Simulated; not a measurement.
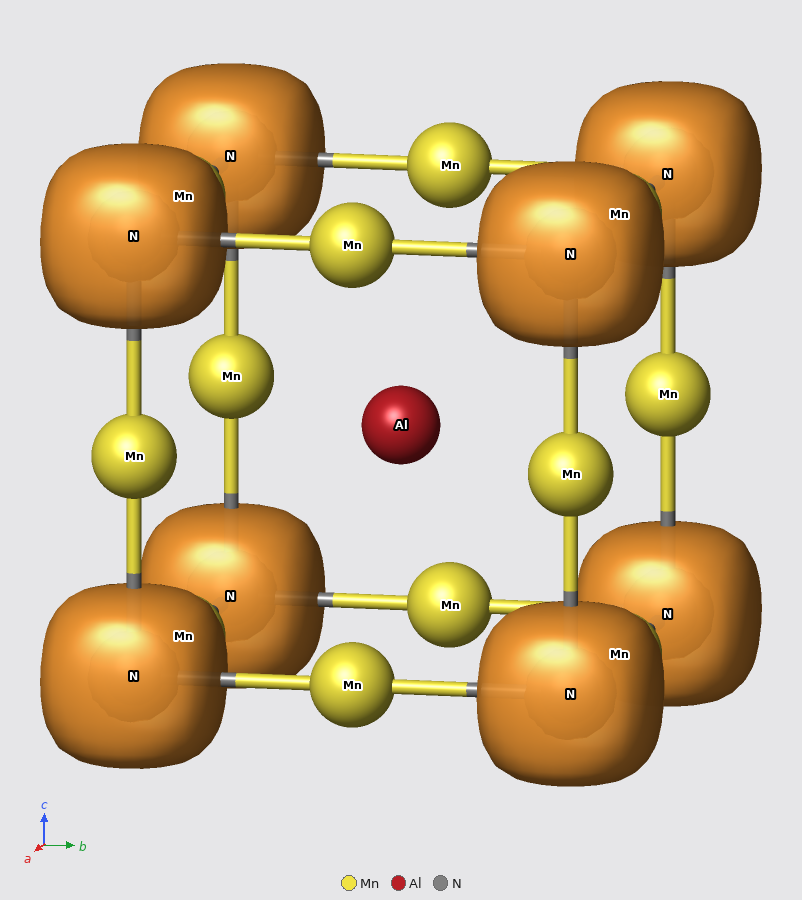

Figure 1: Mn₃AlN. Isosurface of the electron localisation function at 0.6 (orange), seen slightly off an axis. Core shells and regions of very low density are left out. Sticks mark near contacts.

Space group Pm-3m; a cell that goes back to a database of computed crystals (as listed there, or changed since), not necessarily the ambient phase; spin-polarised.

The calculation used an electronic-structure code, DFT PBE, scalar-relativistic, plane waves, PAW.

### Identify the bonds, lone pairs and shells in this picture.

At this value the surface marks out one region wrapped around N (its valence shell), counted in one cell of 5 atoms. Any copies at cell faces, edges or corners count once. Along the contacts the grid gives the following. Mn–N (1.88 Å): the ELF peaks at about 0.80 in the valence shell of N, 0.6 Å from its nucleus, and is about 0.25 at the midpoint; no localised pair shows between them. Mn–Al (2.67 Å): the ELF is about 0.40 at the midpoint.

### Does the calculation make it a metal, or give it a gap?

It has no gap at the Fermi level in this calculation; for some compounds with open d or f shells that is a failure of the functional, or of the magnetic order tried, and not a property.

### Which magnetic arrangement did the calculation end in?

Parallel moments (a ferromagnetic arrangement) in this solution; site moments Mn: +0.9 μB (×3) in one cell of 5 atoms, with smaller moments on Al (up to −0.07 μB) and N (up to −0.07 μB).

Run time: the PBE single point behind this (5 atoms in its input) needed 21 s (wall time) on one thread of Arm Neoverse V2, with a peak memory of 0.43 GiB. Launch command: `dft run input.yaml --threads 1 --pin off --max-ram 2560MiB --backend cpu --events-out ev --progress --plain --runs-dir out`. The host was shared, so the time is rough. The program was a development build.
